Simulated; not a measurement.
# Run report: AlNi₃, single-point calculation (part 2 of 2)

The same run, continued: AlNi₃ (interface cell, 24 atoms in the cell); DFT, r2SCAN, plane waves, PAW, spin-polarised; cutoff 420 eV, 12×12×3 k-mesh, Gaussian smearing of 0.1 eV, collinear spins. The structure derives from a Materials Project entry. The settings are looser than a standard set-up, so the numbers are not reference values.

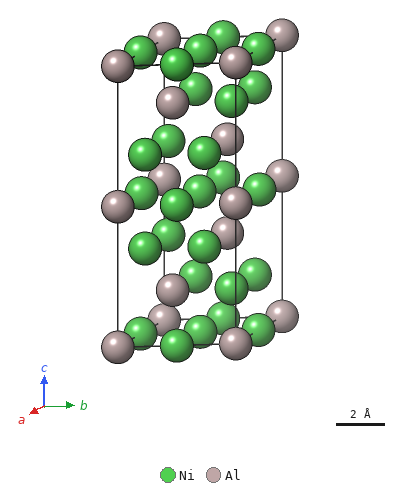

*The structure as given in the input (spheres-only view of the cell of the calculation, seen slightly off an axis). An atom can appear more than once, as a periodic image.*

Output, continued:
```
  k-point 0 ↑: bands = ["-91.3601", "-91.3592", "-91.3500", "-91.3490", "-91.3423", "-91.3423", "-91.3422", "-91.3422", "-91.3374", "-91.3374", "-91.3371", "-91.3371", "-91.3037", "-91.3036", "-91.2897", "-91.2897", "-91.2897", "-91.2897", "-50.4024", "-50.3975", "-50.3619", "-50.3604", "-50.3323", "-50.3323", "-50.3294", "-50.3294", "-50.3124", "-50.3117", "-50.2956", "-50.2884", "-50.2884", "-50.2856", "-50.2856", "-50.2809", "-50.2786", "-50.2786", "-50.2683", "-50.2672", "-50.2672", "-50.2571",
      "-50.2571", "-50.2389", "-50.2389", "-50.2348", "-50.2237", "-50.2237", "-50.2179", "-50.2179", "-50.2134", "-50.2114", "-50.2114", "-50.2090", "-50.2090", "-50.2079", "-50.2019", "-50.2019", "-50.1931", "-50.1924", "-50.1903", "-50.1903", "-50.1840", "-50.1778", "-50.1778", "-50.1763", "-50.1683", "-50.1683", "-50.1639", "-50.1639", "-50.1632", "-50.1632", "-50.1582", "-50.1545", "5.1724", "6.2147", "6.2153", "8.8349", "8.8565", "9.7977", "10.7146", "10.8579",
      "10.9650", "11.2898", "11.3845", "11.3845", "11.3894", "11.4314", "11.5453", "11.5453", "11.5968", "11.5968", "11.7151", "11.7151", "11.7381", "11.7381", "11.7789", "11.7789", "11.9422", "11.9540", "12.0567", "12.0567", "12.1204", "12.2850", "12.2850", "12.4194", "12.4194", "12.5325", "12.5445", "12.5445", "12.7202", "12.7202", "12.7944", "12.8983", "12.9836", "13.0947", "13.0947", "13.1679", "13.1679", "13.2439", "13.3004", "13.3795",
      "13.3795", "13.4136", "13.5914", "13.5914", "13.6919", "13.7154", "13.7154", "13.7341", "13.9207", "13.9932", "14.0297", "14.1057", "14.1057", "14.1139", "14.1139", "14.1335", "14.1335", "14.1590", "14.1590", "14.1731", "14.1731", "14.2331", "14.2331", "14.2728", "14.2728", "14.2828", "14.2828", "14.4619", "14.4619", "14.5718", "14.5718", "14.6013", "14.6013", "14.6394", "14.6672", "14.7156", "14.7156", "14.7706", "14.7706", "14.8717",
      "14.8717", "14.9244", "15.1332", "15.1531", "15.1681", "15.1688", "15.2285", "15.2451", "15.2500", "15.4339", "15.4339", "15.7735", "15.7735", "15.7970", "15.8049", "16.2258", "16.2258", "16.2300", "16.3818", "16.3818", "16.4218", "16.5555", "17.0403", "17.0403", "17.0764", "17.0764", "19.3921", "19.8156", "20.0414", "20.0414", "20.1847", "20.1847", "20.3826", "21.2762", "21.2762", "21.4110", "21.4110", "21.4256", "21.8173", "23.6723",
      "24.0206", "24.0206", "24.0392", "24.1856", "24.1856", "24.9805", "25.0616", "25.0616", "25.0899"]
  k-point 1 ↑: bands = ["-91.3598", "-91.3594", "-91.3497", "-91.3492", "-91.3423", "-91.3423", "-91.3422", "-91.3422", "-91.3373", "-91.3373", "-91.3372", "-91.3372", "-91.3037", "-91.3036", "-91.2897", "-91.2897", "-91.2897", "-91.2897", "-50.4012", "-50.3988", "-50.3615", "-50.3608", "-50.3317", "-50.3317", "-50.3302", "-50.3302", "-50.3123", "-50.3119", "-50.2935", "-50.2873", "-50.2863", "-50.2863", "-50.2837", "-50.2837", "-50.2799", "-50.2799", "-50.2741", "-50.2741", "-50.2580", "-50.2502",
      "-50.2502", "-50.2428", "-50.2423", "-50.2423", "-50.2218", "-50.2218", "-50.2191", "-50.2191", "-50.2123", "-50.2108", "-50.2108", "-50.2097", "-50.2096", "-50.2096", "-50.1997", "-50.1997", "-50.1943", "-50.1943", "-50.1906", "-50.1871", "-50.1861", "-50.1794", "-50.1744", "-50.1744", "-50.1701", "-50.1701", "-50.1637", "-50.1637", "-50.1633", "-50.1633", "-50.1571", "-50.1553", "5.2908", "5.6425", "6.9835", "7.8980", "9.5490", "9.7729", "10.8362", "10.9640",
      "10.9920", "11.2134", "11.2343", "11.3148", "11.4077", "11.4077", "11.4734", "11.4734", "11.6603", "11.6603", "11.7045", "11.7045", "11.7456", "11.7456", "11.7661", "11.7661", "11.9744", "11.9766", "12.0905", "12.0905", "12.1871", "12.1871", "12.2042", "12.3920", "12.5035", "12.5035", "12.5502", "12.5502", "12.8150", "12.8150", "12.8806", "12.9949", "13.0071", "13.0071", "13.0516", "13.1802", "13.1951", "13.1951", "13.3143", "13.3143",
      "13.3484", "13.4888", "13.5145", "13.5145", "13.5404", "13.5473", "13.5473", "13.6207", "13.8347", "14.0016", "14.0799", "14.1058", "14.1058", "14.1144", "14.1144", "14.1521", "14.1521", "14.2121", "14.2121", "14.2298", "14.2298", "14.2558", "14.2558", "14.3264", "14.3465", "14.3465", "14.4282", "14.4282", "14.5289", "14.5289", "14.5653", "14.5653", "14.6344", "14.6344", "14.7278", "14.7278", "14.7797", "14.7797", "14.9362", "14.9566",
      "14.9566", "15.1176", "15.1302", "15.1415", "15.1459", "15.1791", "15.2023", "15.2091", "15.2091", "15.2439", "15.2481", "15.4430", "15.4430", "15.5264", "15.9751", "16.1425", "16.4105", "16.4105", "16.4575", "16.4575", "16.4784", "16.5408", "17.0337", "17.0337", "17.0527", "17.0527", "19.7980", "19.8302", "20.0275", "20.0275", "20.0884", "20.0884", "20.3957", "21.5144", "21.6221", "21.6221", "21.6767", "21.6767", "21.8826", "22.4316",
      "23.2059", "23.2059", "23.2573", "23.2573", "23.9679", "24.0844", "25.9082", "26.2100", "26.2100"]
  k-point 2 ↑: bands = ["-91.3598", "-91.3589", "-91.3498", "-91.3488", "-91.3426", "-91.3424", "-91.3424", "-91.3422", "-91.3375", "-91.3374", "-91.3373", "-91.3371", "-91.3035", "-91.3033", "-91.2899", "-91.2899", "-91.2897", "-91.2897", "-50.4009", "-50.3960", "-50.3604", "-50.3588", "-50.3326", "-50.3315", "-50.3299", "-50.3288", "-50.3107", "-50.3101", "-50.2947", "-50.2884", "-50.2874", "-50.2855", "-50.2852", "-50.2807", "-50.2785", "-50.2775", "-50.2728", "-50.2677", "-50.2629", "-50.2564",
      "-50.2560", "-50.2393", "-50.2382", "-50.2357", "-50.2235", "-50.2234", "-50.2182", "-50.2173", "-50.2140", "-50.2131", "-50.2121", "-50.2111", "-50.2102", "-50.2061", "-50.2036", "-50.2024", "-50.1936", "-50.1916", "-50.1915", "-50.1907", "-50.1863", "-50.1783", "-50.1765", "-50.1764", "-50.1686", "-50.1685", "-50.1656", "-50.1650", "-50.1644", "-50.1637", "-50.1587", "-50.1553", "5.2314", "6.2712", "6.2713", "8.8769", "8.8949", "9.7878", "10.6941", "10.7868",
      "10.9643", "11.1707", "11.2411", "11.2454", "11.3293", "11.4288", "11.4336", "11.4636", "11.4690", "11.5844", "11.7546", "11.7589", "11.7857", "11.7942", "11.9504", "11.9731", "11.9932", "11.9989", "12.0540", "12.0700", "12.1411", "12.2831", "12.2987", "12.4163", "12.4279", "12.4282", "12.5544", "12.6169", "12.6882", "12.7187", "12.7865", "12.9164", "12.9687", "13.0686", "13.0783", "13.1680", "13.1683", "13.2541", "13.3011", "13.3747",
      "13.3909", "13.3943", "13.4672", "13.5603", "13.6469", "13.6535", "13.7451", "13.7472", "13.7737", "13.8726", "13.9763", "13.9788", "13.9934", "14.0431", "14.1118", "14.1733", "14.1910", "14.1937", "14.2064", "14.2134", "14.2316", "14.2527", "14.2537", "14.2938", "14.3124", "14.3136", "14.3299", "14.4343", "14.4638", "14.5483", "14.5740", "14.5801", "14.5979", "14.6813", "14.6847", "14.7032", "14.7288", "14.7596", "14.7675", "14.7979",
      "14.8319", "14.9873", "15.1222", "15.1267", "15.1344", "15.1443", "15.2003", "15.2091", "15.2127", "15.2658", "15.3996", "15.4763", "15.5982", "15.5993", "15.8242", "15.8789", "16.2511", "16.5175", "16.5264", "16.6040", "16.6081", "16.6395", "16.9066", "17.2325", "17.4033", "17.7043", "19.4107", "19.8520", "20.0496", "20.1546", "20.1614", "20.1943", "20.2826", "21.4001", "21.5300", "21.5405", "21.6714", "21.7699", "21.9809", "23.2465",
      "23.4737", "23.7246", "24.0608", "24.3395", "24.4096", "24.7120", "24.8349", "24.8426", "25.3374"]
  k-point 37 ↓: bands = ["-90.7381", "-90.7379", "-90.7363", "-90.7363", "-90.7322", "-90.7322", "-90.7279", "-90.7273", "-90.7262", "-90.7262", "-90.7241", "-90.7241", "-90.7198", "-90.7198", "-90.7188", "-90.7188", "-90.7149", "-90.7147", "-49.7406", "-49.7348", "-49.7348", "-49.7347", "-49.7311", "-49.7311", "-49.7191", "-49.7191", "-49.7175", "-49.7110", "-49.7110", "-49.7108", "-49.7069", "-49.7038", "-49.7038", "-49.7002", "-49.6971", "-49.6971", "-49.6909", "-49.6900", "-49.6887", "-49.6887",
      "-49.6790", "-49.6790", "-49.6768", "-49.6675", "-49.6626", "-49.6626", "-49.6572", "-49.6572", "-49.6535", "-49.6535", "-49.6469", "-49.6469", "-49.6329", "-49.6297", "-49.6297", "-49.6276", "-49.6235", "-49.6235", "-49.6136", "-49.6098", "-49.5851", "-49.5851", "-49.5807", "-49.5789", "-49.5673", "-49.5673", "-49.5558", "-49.5552", "-49.5431", "-49.5431", "-49.5409", "-49.5409", "7.6800", "7.6800", "7.7381", "7.9939", "8.1737", "8.1737", "9.4356", "9.4356",
      "9.4362", "10.1379", "10.1733", "10.1733", "11.5225", "11.5297", "11.5297", "11.8760", "11.8918", "11.8918", "12.2380", "12.2477", "12.2859", "12.2859", "12.3005", "12.3005", "12.4544", "12.4544", "12.5437", "12.5640", "12.6264", "12.6264", "13.0245", "13.0421", "13.0421", "13.0785", "13.1287", "13.1287", "13.2395", "13.2395", "13.2801", "13.3236", "13.3635", "13.3635", "13.3686", "13.3934", "13.3934", "13.4755", "13.5365", "13.5365",
      "13.6208", "13.6441", "13.6453", "13.6453", "13.8305", "13.8305", "13.8705", "13.8705", "14.0092", "14.0799", "14.0799", "14.1123", "14.1123", "14.1340", "14.2264", "14.2744", "14.3190", "14.3190", "14.4007", "14.4007", "14.5457", "14.5746", "14.5746", "14.5755", "14.6358", "14.6851", "14.6926", "14.6926", "14.7234", "14.7234", "14.7581", "14.7581", "14.8248", "14.8248", "14.8670", "14.8753", "14.9005", "14.9428", "14.9476", "14.9476",
      "15.0219", "15.0219", "15.1292", "15.1306", "15.1306", "15.2822", "15.5299", "15.5299", "15.6146", "15.7134", "15.7134", "15.7688", "15.7751", "15.7751", "16.9488", "16.9488", "17.1970", "18.0508", "18.1830", "18.1830", "18.7135", "18.7135", "18.8477", "18.8971", "19.2002", "19.2002", "19.8354", "19.8354", "20.5292", "20.8810", "21.4921", "21.4921", "21.6782", "21.8716", "21.8716", "23.4300", "23.5370", "23.5370", "23.7679", "23.7679",
      "24.1835", "25.0984", "25.1518", "25.1518", "25.8145", "25.8145", "25.8546", "25.8546", "25.9816"]
settings of this run that can trade accuracy for cost: accuracy: low. Do not mix this run's numbers with those of runs without the same settings; the input reference describes each key
```

The run was set up as follows.

Input:
```yaml
crystal:
  lattice:
    - [5.0440456858, 0.0, 0.0]
    - [-2.5220228429, 4.3682717018, 0.0]
    - [0.0, 0.0, 12.3307935584]
  atoms:
    - { symbol: Ni, position: [0.4973677565, 0.5026322435, 1.0], spin: 0.3 }
    - { symbol: Ni, position: [0.4973677565, -0.0052644871, 0.0], spin: 0.3 }
    - { symbol: Al, position: [0.0, 0.0, 0.0] }
    - { symbol: Al, position: [0.6666666667, 0.3333333333, 0.1667192292] }
    - { symbol: Al, position: [0.3333333333, 0.6666666667, 0.3332807708] }
    - { symbol: Ni, position: [0.8342861997, 0.1657138003, 0.3331490534], spin: 0.3 }
    - { symbol: Ni, position: [0.1657138003, 0.8342861997, 0.1668509466], spin: 0.3 }
    - { symbol: Ni, position: [0.1657138003, 0.3314276006, 0.1668509466], spin: 0.3 }
    - { symbol: Ni, position: [0.8342861997, 0.6685723994, 0.3331490534], spin: 0.3 }
    - { symbol: Ni, position: [0.0052644871, 0.5026322435, 0.0], spin: 0.3 }
    - { symbol: Ni, position: [0.6685723994, 0.8342861997, 0.1668509466], spin: 0.3 }
    - { symbol: Ni, position: [0.3314276006, 0.1657138003, 0.3331490534], spin: 0.3 }
    - { symbol: Al, position: [0.6666666667, 0.3333333333, 0.8332807708] }
    - { symbol: Al, position: [0.3333333333, 0.6666666667, 0.6667192292] }
    - { symbol: Ni, position: [0.5026322435, 0.4973677565, 0.5], spin: 0.3 }
    - { symbol: Ni, position: [0.8342861997, 0.1657138003, 0.6668509466], spin: 0.3 }
    - { symbol: Ni, position: [0.1657138003, 0.8342861997, 0.8331490534], spin: 0.3 }
    - { symbol: Ni, position: [0.5026322435, 0.0052644871, 0.5], spin: 0.3 }
    - { symbol: Ni, position: [0.1657138003, 0.3314276006, 0.8331490534], spin: 0.3 }
    - { symbol: Ni, position: [0.8342861997, 0.6685723994, 0.6668509466], spin: 0.3 }
    - { symbol: Ni, position: [0.6685723994, 0.8342861997, 0.8331490534], spin: 0.3 }
    - { symbol: Ni, position: [0.3314276006, 0.1657138003, 0.6668509466], spin: 0.3 }
    - { symbol: Al, position: [1.0, 1.0, 0.5] }
    - { symbol: Ni, position: [-0.0052644871, 0.4973677565, 0.5], spin: 0.3 }
basis:
  ecutwfc: 420
kpoints:
  mp_grid: { grid: [12, 12, 3] }
hamiltonian:
  xc: r2scan
scf:
  occupations: { method: gaussian, width: 0.1 }
  lower_state_search: "off"
output:
  forces: true
  eigenvalues: true
  stress: true
magnetization:
  spin_polarized: true
accuracy: low
```

Command:
```bash
dft run input.yaml --threads 4 --pin off --max-ram 11264MiB --backend cpu --events-out ev --progress --plain --runs-dir out
```

Summary:

- outcome: converged
- electrons treated: 342
- free energy: −108467.4064 eV
- Fermi energy: 15.712 eV
- gap on the k-point mesh: none (metallic)
- net moment of the cell: 5.30 μB
- integrated absolute moment: 7.75 μB
- largest force (length of the vector): 0.126 eV/Å
- hardware: 4 threads of Intel Xeon (Granite Rapids), 32 GiB of memory available, shared host
- wall time: 1.9 min (CPU time 7.1 min)
- peak memory: 3.6 GiB

Notes:

Settings noted for this run: hamiltonian.xc set to r2scan (from pbe); accuracy set to low. These settings are looser than, or depart from, a standard set-up, so the numbers are not reference values for this system. Warnings of the run: the cutoff is below the recommended one; no lower state was ruled out. The input asks for low accuracy.
